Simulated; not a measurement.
Al16SbN14: several calculations on one system

### Relaxation

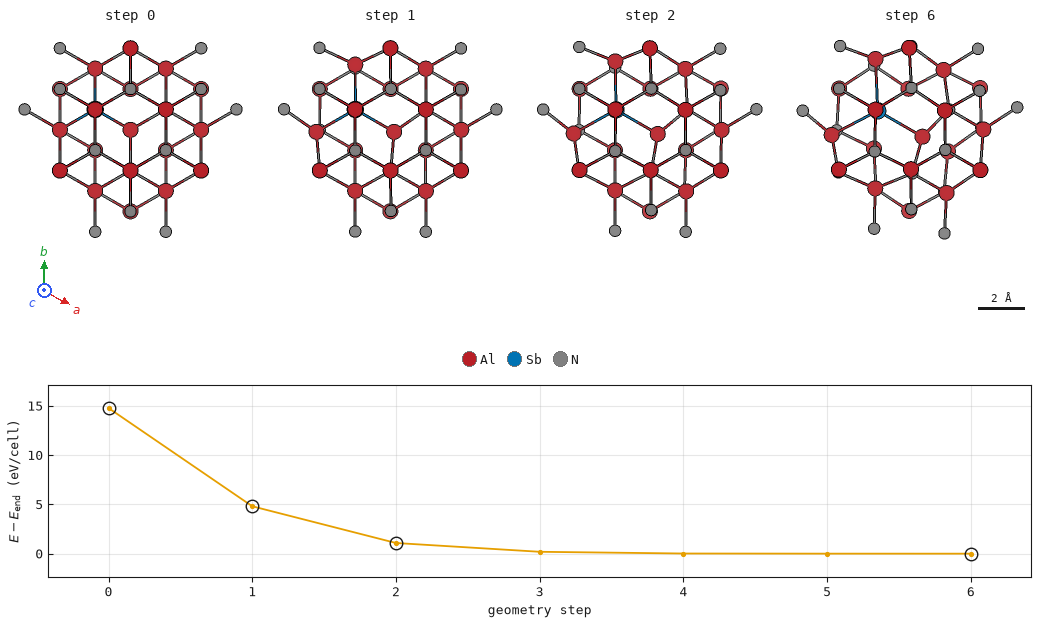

Frames of a relaxation of a defect cell of composition Al₁₆SbN₁₄, marked on the history of the run. The picture is a ball-and-stick view of the atoms within 5.0 Å of the atom that moves most (axes of the cell of the calculation (origin shifted)), seen along the c axis.

Case: Sb after trading places with the vacancy, charge +0, atoms relaxed.

These are results of an electronic-structure code, DFT PBE, scalar-relativistic, plane waves, PAW, not measurements.

The input:
```yaml
crystal:
  lattice:
    - [-4.4031742015, -4.4031742015, 4.4031742015]
    - [4.4031742015, -4.4031742015, -4.4031742015]
    - [4.4031742015, 4.4031742015, 4.4031742015]
  atoms:
    - { symbol: Al, position: [0.25, 0.0, 0.75] }
    - { symbol: Al, position: [0.0, 0.0, 0.0] }
    - { symbol: Al, position: [0.5, 0.75, 0.75] }
    - { symbol: Al, position: [0.25, 0.75, 0.0] }
    - { symbol: Al, position: [0.0, 0.75, 0.25] }
    - { symbol: Al, position: [0.75, 0.0, 0.25] }
    - { symbol: Al, position: [0.5, 0.0, 0.5] }
    - { symbol: Al, position: [0.0, 0.25, 0.75] }
    - { symbol: Al, position: [0.75, 0.5, 0.75] }
    - { symbol: Al, position: [0.5, 0.5, 0.0] }
    - { symbol: Al, position: [0.25, 0.5, 0.25] }
    - { symbol: Al, position: [0.0, 0.5, 0.5] }
    - { symbol: Al, position: [0.75, 0.75, 0.5] }
    - { symbol: Al, position: [0.75, 0.25, 0.0] }
    - { symbol: Al, position: [0.5, 0.25, 0.25] }
    - { symbol: Al, position: [0.25, 0.25, 0.5] }
    - { symbol: Sb, position: [0.0, 0.75, 1.0] }
    - { symbol: "N", position: [0.5, 0.5, 0.75] }
    - { symbol: "N", position: [0.25, 0.5, 0.0] }
    - { symbol: "N", position: [0.0, 0.5, 0.25] }
    - { symbol: "N", position: [0.75, 0.75, 0.25] }
    - { symbol: "N", position: [0.5, 0.75, 0.5] }
    - { symbol: "N", position: [0.0, 0.0, 0.75] }
    - { symbol: "N", position: [0.75, 0.25, 0.75] }
    - { symbol: "N", position: [0.5, 0.25, 0.0] }
    - { symbol: "N", position: [0.25, 0.25, 0.25] }
    - { symbol: "N", position: [0.0, 0.25, 0.5] }
    - { symbol: "N", position: [0.75, 0.5, 0.5] }
    - { symbol: "N", position: [0.75, 0.0, 0.0] }
    - { symbol: "N", position: [0.5, 0.0, 0.25] }
    - { symbol: "N", position: [0.25, 0.0, 0.5] }
basis:
  ecutwfc: 420
  xc_grid: 2
kpoints:
  mp_grid: { grid: [2, 2, 2], shift: [0.5, 0.5, 0.5] }
hamiltonian:
  xc: pbe
scf:
  occupations: { method: gaussian, width: 0.02 }
output:
  forces: true
  stress: false
  eigenvalues: true
relax:
  adjacent_minimum: "off"
  f_tol: 0.02
  max_steps: 60
```

Run as
```bash
dft run input.yaml --threads 4 --pin off --max-ram 10240MiB --backend cpu --events-out ev --progress --plain --runs-dir out
```

Describe the path.

Answer. Over 6 geometry steps the energy falls by 14.780 eV per cell of the calculation. Largest force component: 11 eV/Å at the start, 0.015 eV/Å at the end. The largest move is that of Al4, 0.64 Å along +a. Largest moves by element: Al 0.64 Å, Sb 0.20 Å, N 0.18 Å. The lattice vectors keep their values. Among the contacts that change: Al5–Sb17 1.907 → 2.444 Å, Al2–Sb17 1.907 → 2.382 Å, Al2–N29 1.907 → 1.854 Å, Al14–N29 1.907 → 1.862 Å. Bond angles that change, for instance: Al4–N19–Al10 109.5° → 92.0°, Sb17–Al4–N19 109.5° → 94.4°, Al5–N20–Al12 109.5° → 95.5°. From step 0 to 1: Al4 moves most (0.20 Å), energy −9.970 eV per cell of the calculation. From step 1 to 2: Al4 moves most (0.20 Å), energy −3.728 eV per cell of the calculation. From step 2 to 6: Al4 moves most (0.25 Å), energy −1.082 eV per cell of the calculation.

Limits of the set-up: the cell has an odd number of electrons but was run without spin polarisation; the k-point mesh is coarse for a cell with partly filled bands; the periodic images lie only 7.6 Å apart, so the values are limited by the cell's size.

### Relaxation

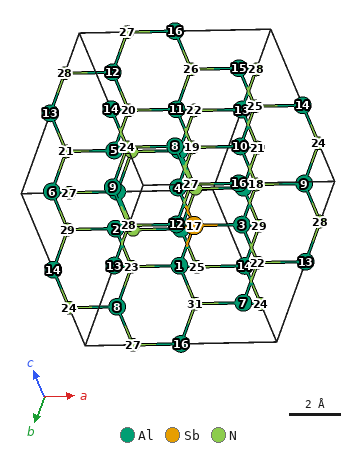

This is the input geometry for a relaxation of a defect cell of composition Al16SbN14. Style: ball-and-stick. Shown: the cell of the calculation (origin shifted), from a free direction.

Case: Sb on a N site beside a N vacancy, charge +0, atoms relaxed.

Method: DFT PBE, scalar-relativistic, plane waves, PAW.

Input file:
```yaml
crystal:
  lattice:
    - [-4.4031742015, -4.4031742015, 4.4031742015]
    - [4.4031742015, -4.4031742015, -4.4031742015]
    - [4.4031742015, 4.4031742015, 4.4031742015]
  atoms:
    - { symbol: Al, position: [0.25, 0.0, 0.75] }
    - { symbol: Al, position: [0.0, 0.0, 0.0] }
    - { symbol: Al, position: [0.5, 0.75, 0.75] }
    - { symbol: Al, position: [0.25, 0.75, 0.0] }
    - { symbol: Al, position: [0.0, 0.75, 0.25] }
    - { symbol: Al, position: [0.75, 0.0, 0.25] }
    - { symbol: Al, position: [0.5, 0.0, 0.5] }
    - { symbol: Al, position: [0.0, 0.25, 0.75] }
    - { symbol: Al, position: [0.75, 0.5, 0.75] }
    - { symbol: Al, position: [0.5, 0.5, 0.0] }
    - { symbol: Al, position: [0.25, 0.5, 0.25] }
    - { symbol: Al, position: [0.0, 0.5, 0.5] }
    - { symbol: Al, position: [0.75, 0.75, 0.5] }
    - { symbol: Al, position: [0.75, 0.25, 0.0] }
    - { symbol: Al, position: [0.5, 0.25, 0.25] }
    - { symbol: Al, position: [0.25, 0.25, 0.5] }
    - { symbol: Sb, position: [0.25, 0.75, 0.75], spin: 1.0 }
    - { symbol: "N", position: [0.5, 0.5, 0.75] }
    - { symbol: "N", position: [0.25, 0.5, 0.0] }
    - { symbol: "N", position: [0.0, 0.5, 0.25] }
    - { symbol: "N", position: [0.75, 0.75, 0.25] }
    - { symbol: "N", position: [0.5, 0.75, 0.5] }
    - { symbol: "N", position: [0.0, 0.0, 0.75] }
    - { symbol: "N", position: [0.75, 0.25, 0.75] }
    - { symbol: "N", position: [0.5, 0.25, 0.0] }
    - { symbol: "N", position: [0.25, 0.25, 0.25] }
    - { symbol: "N", position: [0.0, 0.25, 0.5] }
    - { symbol: "N", position: [0.75, 0.5, 0.5] }
    - { symbol: "N", position: [0.75, 0.0, 0.0] }
    - { symbol: "N", position: [0.5, 0.0, 0.25] }
    - { symbol: "N", position: [0.25, 0.0, 0.5] }
basis:
  ecutwfc: 420
  xc_grid: 2
kpoints:
  mp_grid: { grid: [2, 2, 2], shift: [0.5, 0.5, 0.5] }
hamiltonian:
  xc: pbe
scf:
  occupations: { method: gaussian, width: 0.02 }
output:
  forces: true
  stress: false
  eigenvalues: true
  populations: true
magnetization:
  spin_polarized: true
relax:
  adjacent_minimum: "off"
  f_tol: 0.02
  max_steps: 60
```

Run as
```bash
dft run input.yaml --threads 4 --pin off --max-ram 10240MiB --backend cpu --events-out ev --progress --plain --runs-dir out
```

Where does the relaxation end?

The atom that moves furthest is Al4 (0.64 Å along +c). Largest moves by element: Al 0.64 Å, Sb 0.19 Å, N 0.18 Å. The lattice vectors keep their values. Among the contacts that change: Al3–Sb17 1.907 → 2.444 Å, Al12–Sb17 1.907 → 2.382 Å, Al12–N20 1.907 → 1.854 Å, Al14–N20 1.907 → 1.862 Å. Bond angles that change, for instance: Al4–N19–Al11 109.5° → 92.0°, Sb17–Al4–N19 109.5° → 94.4°, Al2–N29–Al3 109.5° → 95.5°. Over 6 geometry steps the energy falls by 14.773 eV per cell of the calculation. Largest force component: 11 eV/Å at the start, 0.014 eV/Å at the end. The program noted that the starting moments weren't kept. Cost: 82 s on 4 threads of Arm Neoverse V2, on a shared host, peak memory 0.98 GiB.

History of the run:

```tsv
step	E − E(0), meV/atom	largest force component, eV/Å
0	0.00	10.9265
1	-316.23	4.8848
2	-439.97	2.0136
3	-470.26	0.7172
4	-476.04	0.1705
5	-476.48	0.0714
6	-476.54	0.0145
```

The end point in the same view:

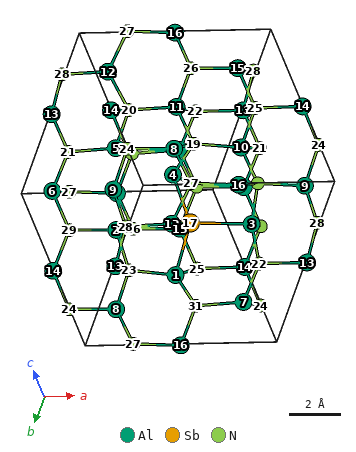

Limits of the set-up: the k-point mesh is coarse for a cell with partly filled bands; the periodic images lie only 7.6 Å apart, so the values are limited by the cell's size.

### Path

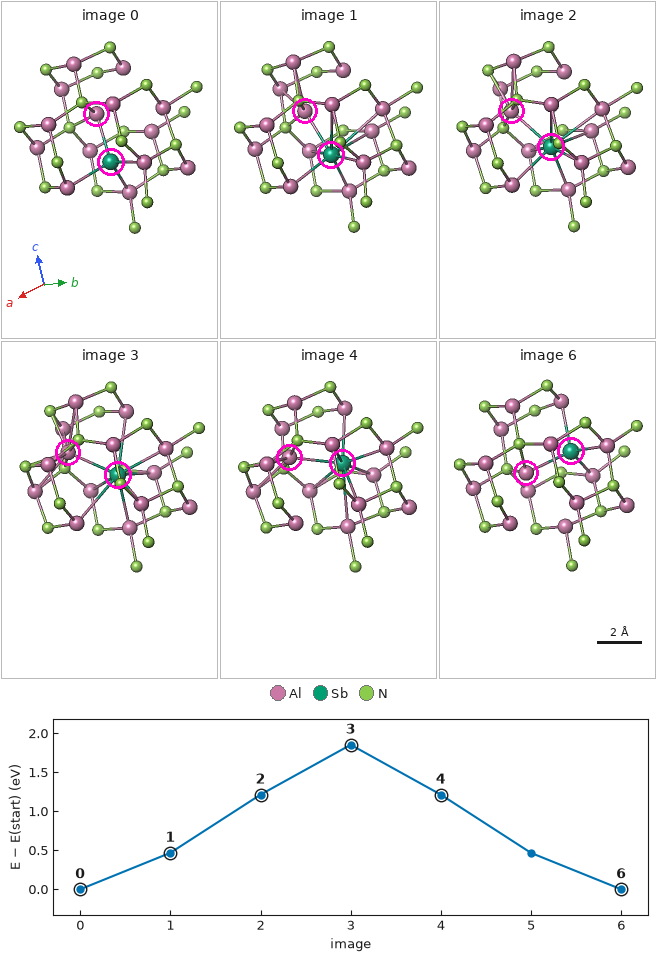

A nudged-elastic-band calculation for a defect cell of composition Al$_{16}$SbN$_{14}$ (31 atoms in the cell). Images are numbered from 0 (start) to 6 (end). Style: ball-and-stick. Shown: the atoms within 4.4 Å of the middle of the path, from a free direction. The atoms that move most are ringed. Bonds to atoms that aren't drawn are left out.

Computed with DFT PBE, scalar-relativistic, plane waves, PAW. Run with plane-wave cutoff 420 eV; k-point mesh 2 × 2 × 2; Gaussian smearing 0.02 eV; 5 movable images; climbing image.

What happens along the path, and what is the barrier?

Answer. The Sb atom travels furthest, 2.73 Å from end to end, along [−1 0 1], on a path that bends up to 0.20 Å away from the straight line. At the highest image its nearest neighbour (Al) is 2.48 Å away, against 2.38 Å at the start, and the surrounding atoms stand up to 1.21 Å off the mean of their end positions. The barrier is about 1.85 eV in both directions, with image 3 at the top; the ends have the same energy. The band converged in 11 iterations. The largest component of the band force went from 71 to 0.046 eV/Å. The climbing image converged on the top of the path. Its curvatures weren't checked.

Limits of the set-up: the cell has an odd number of electrons but was run without spin polarisation; the k-point mesh is coarse for a cell with partly filled bands; the periodic images lie only 7.6 Å apart, so the values are limited by the cell's size.
